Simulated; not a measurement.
# C10O: geometry relaxation (part 1 of 2)

The run: geometry relaxation of C10O (slab, 11 atoms in the cell). Method and program: DFT PBE+D3(BJ), scalar-relativistic, plane waves, PAW, no spin polarisation.

The structure derives from a Materials Project entry. The input holds or restrains some coordinates. It belongs to a series of runs on one base structure; here: O over the place (0/4, 2/4) of the surface cell, its height relaxed.

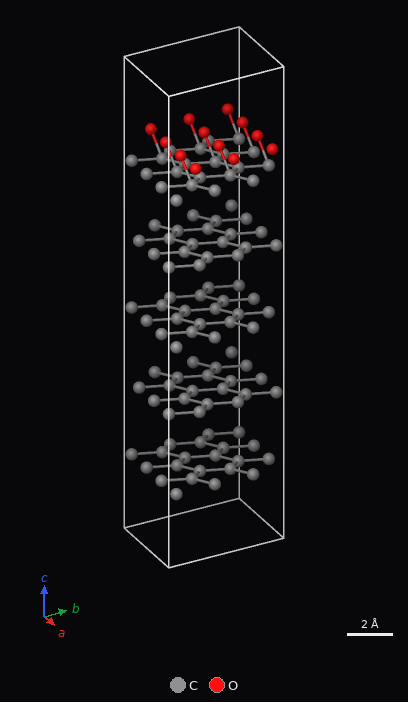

*The starting structure (ball-and-stick view of the 3 × 3 repeat of the cell, with the vacuum cut short, seen slightly off an axis). An atom can appear more than once, as a periodic image.*

Near neighbours in the periodic cell (some may lie outside the picture): C has 3 C at 1.42 Å; C has 3 C at 1.42 Å and 1 O at 1.43 Å; O has 1 C at 1.43 Å.

Key numbers

| quantity | value |
| --- | --- |
| outcome | converged under the restraints of the input |
| electrons treated | 46 |
| free energy | −3072.8013 eV |
| work function, top face | 6.97 eV |
| work function, bottom face | 4.26 eV |
| Fermi energy | 1.511 eV |
| gap on the k-point mesh | none (metallic) |
| final volume | 171.52 Å³ |
| work function (upper face) | 6.97 eV |
| largest force (length of the vector) at the end, held atoms and coordinates included | 1.759 eV/Å |
| hardware | 2 threads of AMD EPYC (Zen 5), 32 GiB of memory available, shared host |
| wall time | 40 s (CPU time 79 s) |
| peak memory | 0.71 GiB |

Warnings of the run: the exchange-correlation potential is rough where the density is thin.

The input
```yaml
crystal:
  lattice:
    - [2.4655379958, 0.0, 0.0]
    - [-1.2327689979, 2.1341461202, 0.0]
    - [0.0, 0.0, 32.5979677131]
  atoms:
    - { symbol: C, position: [0.0833101794, 0.1666203587, 0.2607524516] }
    - { symbol: C, position: [0.4166898207, 0.8333796413, 0.2607524516] }
    - { symbol: C, position: [0.5833101794, 0.1666203587, 0.3650391123] }
    - { symbol: C, position: [0.9166898206, 0.8333796413, 0.3650391123] }
    - { symbol: C, position: [0.0833101794, 0.1666203587, 0.469323241] }
    - { symbol: C, position: [0.4166898207, 0.8333796413, 0.469323241] }
    - { symbol: C, position: [0.5833101794, 0.1666203587, 0.5736099016] }
    - { symbol: C, position: [0.9166898206, 0.8333796413, 0.5736099016] }
    - { symbol: C, position: [0.0833101794, 0.1666203587, 0.6778940303] }
    - { symbol: C, position: [0.4166898207, 0.8333796413, 0.6778940303] }
    - { symbol: O, position: [0.0833101793, 0.6666203587, 0.7159332115] }
basis:
  ecutwfc: 420
kpoints:
  mp_grid: { grid: [12, 12, 1] }
hamiltonian:
  xc: pbe
  dispersion: d3bj
scf:
  occupations: { method: gaussian, width: 0.1 }
output:
  forces: true
  eigenvalues: true
  write_density: true
  write_potential: true
  elf: true
  volumetric_format: npy
relax:
  adjacent_minimum: "off"
  f_tol: 0.02
  max_steps: 25
  constraints: [{ sites: [0, 1, 2, 3, 4, 5, 6, 7, 8, 9] }, { site: 10, fix: xy }]
efield:
  axis: 3
  dipole_correction: true
  ramp_width: 0.04
```

Run as:
```bash
dft run input.yaml --threads 2 --pin off --max-ram 5120MiB --backend cpu --events-out ev --progress --plain --runs-dir out
```

The program's output
```
Engine: dft, x86_64-unknown-linux-gnu
Pseudopotentials: kind: paw
Pseudopotential: C, paw, valence charge 4, recommended cutoff 420 eV (normal), C.paw
Pseudopotential: O, paw, valence charge 6, recommended cutoff 420 eV (normal), O.paw
Functional definition: PBE
  parameter kappa = 0.804
  parameter beta = 0.06672455060314922
  exchange = pbe_x(kappa = kappa, mu = beta*pi^2/3)
  correlation = pbe_c(beta = beta)
Crystal: 11 atoms, lattice volume = 171.525 Å³
Basis set: ecut = 420 eV, 3239 PW (Γ), exchange–correlation on 36×36×450 points (8 copies of the dense FFT grid, shifted against one another)
Bands: 34, of which v1, the nominal top of the filled ones, is band 23 counted from 1 (22 counted from 0)
Symmetry: 1 space group operations
Space group: P1 (ITA 1), of the structure as read, at distance tolerance 5.6e-5 Å
k-points: 74 of 144 (time reversal used)
Non-local potential: C, projectors of the file, l = 0: 2, l = 1: 2, l = 2: 1
Non-local potential: O, projectors of the file, l = 0: 2, l = 1: 2, l = 2: 1
PAW form: soft (Blöchl's): semilocal exchange-correlation on the pseudo side does not see the compensation charge
PAW one-centre angular grid: C, 110 points (default); XC on 64 Gauss nodes
PAW one-centre angular grid: O, 110 points (default); XC on 64 Gauss nodes
Initial density: superposition of atomic densities (neutral atoms: chi_scale 0, normalization atom), corrected by the library's trained network
Initial wavefunctions: pseudopotential atomic-orbital guess
Functional: x = pbe(κ = 0.804, μ = 0.2195149727645171), c = pbe(β = 0.06672455060314922)
SCF iter   1: F=—  HF=-3072.604799 eV  |F-HF|=—  |Δ(HF+E_count)|=         —  Δρ=1.19e-2  dr2=1.05e0  ethr=1.77e-3  p=-0.160 e·Å  D=-1.68e-1 V/Å  ΔV_dip=5.49 eV  dr2_dipole=7.01e-1  V_vac-E_F(+/−)=9.21/3.72 eV  ⟨swp⟩=11.0  Hψ=17042  notcnv=0  defer=84
efield: sawtooth ramp at fractional position 0.9683 (placed from the atoms, in the widest stretch of the axis that holds none; the zero of the levels goes with the place), width 0.0400; the density the first Hamiltonian is built on has a dipole p = -0.160 e·Å; the dipole correction subtracts the counter field D = -1.68e-1 V/Å, which shifts the + side's vacuum level by +5.49 eV against the − side's; the planar-averaged density in the ramp window peaks in size at 3.1e-5 e/Å³
preconditioner: auto → LDOS  [insulator: Δε(μ)=0.117 eV  Ē_g=15.529 eV  σ=0.100 eV  W_gap=0.56  n_scr=22 (ndim 8)  ℏωp=19.2 eV  f_vac=0.451  D(μ)=0.43/eV (n_scr^D=6)  ε∞_Penn≈2.5  β→1.0]
SCF iter   2: F=—  HF=-3079.267419 eV  |F-HF|=—  |Δ(HF+E_count)|=    6.66e0  Δρ=8.92e-2  dr2=5.47e2  ethr=1.77e-3  p=0.194 e·Å  D=2.04e-1 V/Å  ΔV_dip=-6.66 eV  dr2_dipole=4.44e2  V_vac-E_F(+/−)=2.09/8.75 eV  ⟨swp⟩=8.0  Hψ=8233  notcnv=0  defer=364  recentre
SCF iter   3: F=—  HF=-3072.577010 eV  |F-HF|=—  |Δ(HF+E_count)|=    6.69e0  Δρ=1.05e-2  dr2=8.45e-1  ethr=1.77e-3  p=-0.152 e·Å  D=-1.60e-1 V/Å  ΔV_dip=5.22 eV  dr2_dipole=6.06e-1  V_vac-E_F(+/−)=9.01/3.78 eV  ⟨swp⟩=4.0  Hψ=5081  notcnv=0  defer=267
SCF iter   4: F=—  HF=-3072.548283 eV  |F-HF|=—  |Δ(HF+E_count)|=   2.87e-2  Δρ=9.44e-3  dr2=4.95e-1  ethr=1.77e-3  p=-0.139 e·Å  D=-1.46e-1 V/Å  ΔV_dip=4.76 eV  dr2_dipole=3.62e-1  V_vac-E_F(+/−)=8.76/3.99 eV  ⟨swp⟩=1.2  Hψ=3135  notcnv=0  defer=278
SCF iter   5: F=—  HF=-3072.512258 eV  |F-HF|=—  |Δ(HF+E_count)|=   3.60e-2  Δρ=7.22e-3  dr2=1.04e-1  ethr=1.08e-3  p=-0.101 e·Å  D=-1.07e-1 V/Å  ΔV_dip=3.48 eV  dr2_dipole=2.86e-5  V_vac-E_F(+/−)=8.07/4.59 eV  ⟨swp⟩=1.9  Hψ=2863  notcnv=0  defer=342
SCF iter   6: F=—  HF=-3072.516331 eV  |F-HF|=—  |Δ(HF+E_count)|=   4.07e-3  Δρ=4.80e-3  dr2=2.18e-1  ethr=2.27e-4  p=-0.067 e·Å  D=-7.09e-2 V/Å  ΔV_dip=2.31 eV  dr2_dipole=1.45e-1  V_vac-E_F(+/−)=7.24/4.92 eV  ⟨swp⟩=2.7  Hψ=3340  notcnv=0  defer=339  recentre
SCF iter   7: F=—  HF=-3072.500760 eV  |F-HF|=—  |Δ(HF+E_count)|=   1.56e-2  Δρ=5.66e-3  dr2=1.02e-1  ethr=2.27e-4  p=-0.087 e·Å  D=-9.15e-2 V/Å  ΔV_dip=2.98 eV  dr2_dipole=5.55e-2  V_vac-E_F(+/−)=7.48/4.50 eV  ⟨swp⟩=2.0  Hψ=2981  notcnv=0  defer=339
SCF iter   8: F=—  HF=-3072.558856 eV  |F-HF|=—  |Δ(HF+E_count)|=   5.81e-2  Δρ=4.01e-3  dr2=8.16e-1  ethr=2.22e-4  p=-0.027 e·Å  D=-2.86e-2 V/Å  ΔV_dip=0.93 eV  dr2_dipole=6.53e-1  V_vac-E_F(+/−)=6.39/5.46 eV  ⟨swp⟩=3.4  Hψ=4991  notcnv=0  defer=349  recentre
SCF iter   9: F=—  HF=-3072.524166 eV  |F-HF|=—  |Δ(HF+E_count)|=   3.47e-2  Δρ=2.23e-3  dr2=2.56e-1  ethr=2.22e-4  p=-0.049 e·Å  D=-5.16e-2 V/Å  ΔV_dip=1.68 eV  dr2_dipole=1.96e-1  V_vac-E_F(+/−)=6.71/5.03 eV  ⟨swp⟩=2.2  Hψ=3363  notcnv=0  defer=320
SCF iter  10: F=—  HF=-3072.497991 eV  |F-HF|=—  |Δ(HF+E_count)|=   2.62e-2  Δρ=1.50e-3  dr2=6.04e-2  ethr=2.22e-4  p=-0.070 e·Å  D=-7.35e-2 V/Å  ΔV_dip=2.39 eV  dr2_dipole=4.55e-2  V_vac-E_F(+/−)=6.81/4.42 eV  ⟨swp⟩=2.4  Hψ=2667  notcnv=0  defer=327
SCF iter  11: F=—  HF=-3072.498868 eV  |F-HF|=—  |Δ(HF+E_count)|=   8.77e-4  Δρ=3.02e-3  dr2=8.25e-2  ethr=1.31e-4  p=-0.084 e·Å  D=-8.81e-2 V/Å  ΔV_dip=2.87 eV  dr2_dipole=6.63e-2  V_vac-E_F(+/−)=6.91/4.04 eV  ⟨swp⟩=1.7  Hψ=3162  notcnv=0  defer=339
SCF iter  12: F=—  HF=-3072.494608 eV  |F-HF|=—  |Δ(HF+E_count)|=   4.26e-3  Δρ=1.32e-3  dr2=1.17e-2  ethr=1.31e-4  p=-0.079 e·Å  D=-8.29e-2 V/Å  ΔV_dip=2.70 eV  dr2_dipole=9.20e-3  V_vac-E_F(+/−)=6.88/4.18 eV  ⟨swp⟩=1.2  Hψ=2215  notcnv=0  defer=335
SCF iter  13: F=—  HF=-3072.493998 eV  |F-HF|=—  |Δ(HF+E_count)|=   6.10e-4  Δρ=3.35e-4  dr2=7.21e-4  ethr=2.55e-5  p=-0.075 e·Å  D=-7.89e-2 V/Å  ΔV_dip=2.57 eV  dr2_dipole=4.02e-4  V_vac-E_F(+/−)=6.85/4.28 eV  ⟨swp⟩=1.4  Hψ=2955  notcnv=0  defer=322
SCF iter  14: F=—  HF=-3072.493863 eV  |F-HF|=—  |Δ(HF+E_count)|=   1.34e-4  Δρ=2.13e-4  dr2=9.11e-4  ethr=1.57e-6  p=-0.075 e·Å  D=-7.90e-2 V/Å  ΔV_dip=2.58 eV  dr2_dipole=7.26e-4  V_vac-E_F(+/−)=6.86/4.28 eV  ⟨swp⟩=1.6  Hψ=2442  notcnv=0  defer=321
SCF iter  15: F=—  HF=-3072.493802 eV  |F-HF|=—  |Δ(HF+E_count)|=   6.11e-5  Δρ=1.16e-4  dr2=7.40e-5  ethr=1.57e-6  p=-0.076 e·Å  D=-7.98e-2 V/Å  ΔV_dip=2.60 eV  dr2_dipole=5.63e-5  V_vac-E_F(+/−)=6.87/4.26 eV  ⟨swp⟩=1.0  Hψ=2148  notcnv=0  defer=321
SCF iter  16: F=—  HF=-3072.493798 eV  |F-HF|=—  |Δ(HF+E_count)|=   4.49e-6  Δρ=7.61e-5  dr2=7.64e-5  ethr=1.61e-7  p=-0.076 e·Å  D=-8.05e-2 V/Å  ΔV_dip=2.62 eV  dr2_dipole=6.61e-5  V_vac-E_F(+/−)=6.88/4.25 eV  ⟨swp⟩=2.0  Hψ=2734  notcnv=0  defer=321
SCF iter  17: F=—  HF=-3072.493796 eV  |F-HF|=—  |Δ(HF+E_count)|=   2.30e-6  Δρ=3.97e-5  dr2=2.21e-5  ethr=1.61e-7  p=-0.076 e·Å  D=-8.04e-2 V/Å  ΔV_dip=2.62 eV  dr2_dipole=1.91e-5  V_vac-E_F(+/−)=6.87/4.26 eV  ⟨swp⟩=1.0  Hψ=2134  notcnv=0  defer=321
iter 18 did not close the SCF: its close was put off until two iterations running show no level that it waits for move by more than its bar (scf_convergence_deferred on its scf_iter line)
SCF iter  18: F=-3072.493794 eV  HF=-3072.493795 eV  |F-HF|=1.13e-6  |Δ(HF+E_count)|=   9.50e-7  Δρ=7.96e-6  dr2=7.22e-7  ethr=2.17e-8  p=-0.076 e·Å  D=-8.02e-2 V/Å  ΔV_dip=2.62 eV  dr2_dipole=4.95e-7  V_vac-E_F(+/−)=6.87/4.26 eV  ⟨swp⟩=28.1  Hψ=27912  notcnv=0
iter 19 did not close the SCF: its close was put off until two iterations running show no level that it waits for move by more than its bar (scf_convergence_deferred on its scf_iter line)
SCF iter  19: F=-3072.493795 eV  HF=-3072.493795 eV  |F-HF|=1.96e-8  |Δ(HF+E_count)|=   2.46e-8  Δρ=2.82e-6  dr2=2.38e-8  ethr=1.57e-9  p=-0.076 e·Å  D=-8.02e-2 V/Å  ΔV_dip=2.61 eV  dr2_dipole=4.58e-9  V_vac-E_F(+/−)=6.87/4.26 eV  ⟨swp⟩=12.9  Hψ=18323  notcnv=0
SCF iter  20: F=-3072.493795 eV  HF=-3072.493795 eV  |F-HF|=5.53e-10  |Δ(HF+E_count)|=   1.21e-9  Δρ=6.71e-7  dr2=8.88e-10  ethr=5.18e-11  p=-0.076 e·Å  D=-8.02e-2 V/Å  ΔV_dip=2.61 eV  dr2_dipole=1.88e-10  V_vac-E_F(+/−)=6.87/4.26 eV  ⟨swp⟩=9.6  Hψ=16470  notcnv=0
SCF 1 converged in 20 iterations: F = -3072.493795 eV  dr2 = 8.88e-10
  greatest PAW one-centre occupation: 0.893 electrons in one spin orbital (limit 2), on the O atom at site 10 (counted from 0), in its partial waves of l = 0
relax step   1: F+E_penalty+E_count = -3072.49379467 eV  Δ(F+E_penalty+E_count) = +0.000e0 eV  max|allowed force component| = 4.773e0 eV/Å  Δτ_max = 0.0000 Å  (20 SCF iters, dr2 threshold 1.00e-5 eV, accepted)
Initial density: handed on by an earlier stage of this run
Initial wavefunctions: those handed on with the density
iter 1 solved again at ethr=1.10e-4 eV; its pass at ethr=3.10e-3 eV (dr2=5.06e-2 eV) is discarded
SCF iter   1: F=—  HF=-3072.729092 eV  |F-HF|=—  |Δ(HF+E_count)|=         —  Δρ=8.59e-3  dr2=5.10e-2  ethr=1.10e-4  p=-0.076 e·Å  D=-8.02e-2 V/Å  ΔV_dip=2.61 eV  dr2_dipole=6.25e-3  V_vac-E_F(+/−)=6.84/4.22 eV  ⟨swp⟩=1.2  Hψ=8920  notcnv=0  defer=299
efield: sawtooth ramp at fractional position 0.9683 (handed on by an earlier solve), width 0.0400; the density the first Hamiltonian is built on has a dipole p = -0.076 e·Å; the dipole correction subtracts the counter field D = -8.02e-2 V/Å, which shifts the + side's vacuum level by +2.61 eV against the − side's; the planar-averaged density in the ramp window peaks in size at 1.9e-6 e/Å³
preconditioner: auto → LDOS  [metal: Δε(μ)=0.091 eV  Ē_g=15.444 eV  σ=0.100 eV  W_gap=0.43  n_scr=22 (ndim 8)  ℏωp=19.2 eV  f_vac=0.450  D(μ)=0.52/eV (n_scr^D=6)  β→1.0]
SCF iter   2: F=—  HF=-3072.727923 eV  |F-HF|=—  |Δ(HF+E_count)|=   1.17e-3  Δρ=4.73e-3  dr2=2.61e-2  ethr=1.10e-4  p=-0.087 e·Å  D=-9.17e-2 V/Å  ΔV_dip=2.99 eV  dr2_dipole=1.56e-5  V_vac-E_F(+/−)=7.25/4.26 eV  ⟨swp⟩=2.8  Hψ=4431  notcnv=0  defer=299
SCF iter   3: F=—  HF=-3072.718755 eV  |F-HF|=—  |Δ(HF+E_count)|=   9.17e-3  Δρ=8.80e-4  dr2=9.16e-4  ethr=5.67e-5  p=-0.078 e·Å  D=-8.19e-2 V/Å  ΔV_dip=2.67 eV  dr2_dipole=1.67e-5  V_vac-E_F(+/−)=6.93/4.26 eV  ⟨swp⟩=2.0  Hψ=4291  notcnv=0  defer=309
SCF iter   4: F=—  HF=-3072.718534 eV  |F-HF|=—  |Δ(HF+E_count)|=   2.21e-4  Δρ=2.13e-4  dr2=1.25e-4  ethr=1.99e-6  p=-0.078 e·Å  D=-8.19e-2 V/Å  ΔV_dip=2.67 eV  dr2_dipole=8.99e-6  V_vac-E_F(+/−)=6.93/4.26 eV  ⟨swp⟩=2.7  Hψ=4148  notcnv=0  defer=309
SCF iter   5: F=-3072.718518 eV  HF=-3072.718521 eV  |F-HF|=2.74e-6  |Δ(HF+E_count)|=   1.34e-5  Δρ=6.21e-5  dr2=5.53e-6  ethr=2.17e-7  p=-0.078 e·Å  D=-8.23e-2 V/Å  ΔV_dip=2.68 eV  dr2_dipole=2.44e-7  V_vac-E_F(+/−)=6.94/4.26 eV  ⟨swp⟩=25.6  Hψ=29186  notcnv=0
SCF 2 converged in 5 iterations: F = -3072.718518 eV  dr2 = 5.53e-6
  greatest PAW one-centre occupation: 0.895 electrons in one spin orbital (limit 2), on the O atom at site 10 (counted from 0), in its partial waves of l = 0
relax step   2: F+E_penalty+E_count = -3072.71851836 eV  Δ(F+E_penalty+E_count) = -2.247e-1 eV  max|allowed force component| = 2.252e0 eV/Å  Δτ_max = 0.0649 Å  (5 SCF iters, dr2 threshold 1.00e-4 eV, accepted)
SCF iter   1: F=—  HF=-3072.806681 eV  |F-HF|=—  |Δ(HF+E_count)|=         —  Δρ=8.68e-3  dr2=5.47e-2  ethr=1.05e-3  p=-0.078 e·Å  D=-8.23e-2 V/Å  ΔV_dip=2.68 eV  dr2_dipole=1.26e-2  V_vac-E_F(+/−)=6.90/4.21 eV  ⟨swp⟩=3.2  Hψ=6134  notcnv=0  defer=281
efield: sawtooth ramp at fractional position 0.9683 (handed on by an earlier solve), width 0.0400; the density the first Hamiltonian is built on has a dipole p = -0.078 e·Å; the dipole correction subtracts the counter field D = -8.23e-2 V/Å, which shifts the + side's vacuum level by +2.68 eV against the − side's; the planar-averaged density in the ramp window peaks in size at 1.9e-6 e/Å³
preconditioner: auto → LDOS  [metal: Δε(μ)=0.062 eV  Ē_g=15.320 eV  σ=0.100 eV  W_gap=0.33  n_scr=22 (ndim 8)  ℏωp=19.2 eV  f_vac=0.448  D(μ)=0.52/eV (n_scr^D=6)  β→1.0]
SCF iter   2: F=—  HF=-3072.805239 eV  |F-HF|=—  |Δ(HF+E_count)|=   1.44e-3  Δρ=4.11e-3  dr2=1.89e-2  ethr=1.19e-4  p=-0.086 e·Å  D=-9.05e-2 V/Å  ΔV_dip=2.95 eV  dr2_dipole=1.55e-5  V_vac-E_F(+/−)=7.21/4.26 eV  ⟨swp⟩=2.4  Hψ=5279  notcnv=0  defer=305
SCF iter   3: F=—  HF=-3072.798783 eV  |F-HF|=—  |Δ(HF+E_count)|=   6.46e-3  Δρ=9.16e-4  dr2=1.04e-3  ethr=4.12e-5  p=-0.078 e·Å  D=-8.19e-2 V/Å  ΔV_dip=2.67 eV  dr2_dipole=3.07e-5  V_vac-E_F(+/−)=6.93/4.26 eV  ⟨swp⟩=2.0  Hψ=4231  notcnv=0  defer=305
SCF iter   4: F=—  HF=-3072.798521 eV  |F-HF|=—  |Δ(HF+E_count)|=   2.63e-4  Δρ=1.69e-4  dr2=6.20e-5  ethr=2.25e-6  p=-0.078 e·Å  D=-8.25e-2 V/Å  ΔV_dip=2.69 eV  dr2_dipole=1.04e-6  V_vac-E_F(+/−)=6.95/4.26 eV  ⟨swp⟩=2.5  Hψ=4058  notcnv=0  defer=299
SCF iter   5: F=-3072.798512 eV  HF=-3072.798513 eV  |F-HF|=1.75e-6  |Δ(HF+E_count)|=   7.25e-6  Δρ=5.12e-5  dr2=4.86e-6  ethr=1.35e-7  p=-0.079 e·Å  D=-8.29e-2 V/Å  ΔV_dip=2.70 eV  dr2_dipole=9.55e-7  V_vac-E_F(+/−)=6.96/4.26 eV  ⟨swp⟩=27.4  Hψ=31077  notcnv=0
SCF 3 converged in 5 iterations: F = -3072.798512 eV  dr2 = 4.86e-6
  greatest PAW one-centre occupation: 0.896 electrons in one spin orbital (limit 2), on the O atom at site 10 (counted from 0), in its partial waves of l = 0
relax step   3: F+E_penalty+E_count = -3072.79851156 eV  Δ(F+E_penalty+E_count) = -7.999e-2 eV  max|allowed force component| = 3.670e-1 eV/Å  Δτ_max = 0.0632 Å  (5 SCF iters, dr2 threshold 1.00e-4 eV, accepted)
SCF iter   1: F=—  HF=-3072.801628 eV  |F-HF|=—  |Δ(HF+E_count)|=         —  Δρ=1.99e-3  dr2=2.95e-3  ethr=5.71e-5  p=-0.079 e·Å  D=-8.29e-2 V/Å  ΔV_dip=2.70 eV  dr2_dipole=8.22e-4  V_vac-E_F(+/−)=6.95/4.25 eV  ⟨swp⟩=2.0  Hψ=5760  notcnv=0  defer=121
efield: sawtooth ramp at fractional position 0.9683 (handed on by an earlier solve), width 0.0400; the density the first Hamiltonian is built on has a dipole p = -0.079 e·Å; the dipole correction subtracts the counter field D = -8.29e-2 V/Å, which shifts the + side's vacuum level by +2.70 eV against the − side's; the planar-averaged density in the ramp window peaks in size at 1.7e-6 e/Å³
preconditioner: auto → LDOS  [metal: Δε(μ)=0.078 eV  Ē_g=15.292 eV  σ=0.100 eV  W_gap=0.40  n_scr=22 (ndim 8)  ℏωp=19.2 eV  f_vac=0.448  D(μ)=0.55/eV (n_scr^D=6)  β→1.0]
SCF iter   2: F=—  HF=-3072.801444 eV  |F-HF|=—  |Δ(HF+E_count)|=   1.85e-4  Δρ=8.23e-4  dr2=7.12e-4  ethr=6.41e-6  p=-0.080 e·Å  D=-8.44e-2 V/Å  ΔV_dip=2.75 eV  dr2_dipole=8.08e-7  V_vac-E_F(+/−)=7.01/4.26 eV  ⟨swp⟩=2.0  Hψ=4777  notcnv=0  defer=138
SCF iter   3: F=—  HF=-3072.801245 eV  |F-HF|=—  |Δ(HF+E_count)|=   1.99e-4  Δρ=2.08e-4  dr2=5.31e-5  ethr=1.55e-6  p=-0.079 e·Å  D=-8.29e-2 V/Å  ΔV_dip=2.70 eV  dr2_dipole=1.64e-6  V_vac-E_F(+/−)=6.96/4.26 eV  ⟨swp⟩=2.1  Hψ=3837  notcnv=0  defer=138
iter 4 did not close the SCF: its close was put off until two iterations running show no level that it waits for move by more than its bar (scf_convergence_deferred on its scf_iter line)
SCF iter   4: F=-3072.801231 eV  HF=-3072.801233 eV  |F-HF|=2.23e-6  |Δ(HF+E_count)|=   1.17e-5  Δρ=3.66e-5  dr2=3.91e-6  ethr=1.83e-8  p=-0.079 e·Å  D=-8.30e-2 V/Å  ΔV_dip=2.70 eV  dr2_dipole=1.99e-7  V_vac-E_F(+/−)=6.97/4.26 eV  ⟨swp⟩=23.5  Hψ=29484  notcnv=0
iter 5 did not close the SCF: its close was put off until two iterations running show no level that it waits for move by more than its bar (scf_convergence_deferred on its scf_iter line)
SCF iter   5: F=-3072.801234 eV  HF=-3072.801233 eV  |F-HF|=2.60e-7  |Δ(HF+E_count)|=   1.58e-7  Δρ=1.05e-5  dr2=2.44e-7  ethr=8.51e-9  p=-0.079 e·Å  D=-8.31e-2 V/Å  ΔV_dip=2.71 eV  dr2_dipole=2.92e-8  V_vac-E_F(+/−)=6.97/4.26 eV  ⟨swp⟩=14.8  Hψ=21536  notcnv=0
SCF iter   6: F=-3072.801234 eV  HF=-3072.801234 eV  |F-HF|=2.30e-7  |Δ(HF+E_count)|=   2.30e-7  Δρ=3.57e-6  dr2=1.89e-8  ethr=5.30e-10  p=-0.079 e·Å  D=-8.31e-2 V/Å  ΔV_dip=2.71 eV  dr2_dipole=1.92e-11  V_vac-E_F(+/−)=6.97/4.26 eV  ⟨swp⟩=11.9  Hψ=19420  notcnv=0
SCF 4 converged in 6 iterations: F = -3072.801234 eV  dr2 = 1.89e-8
```
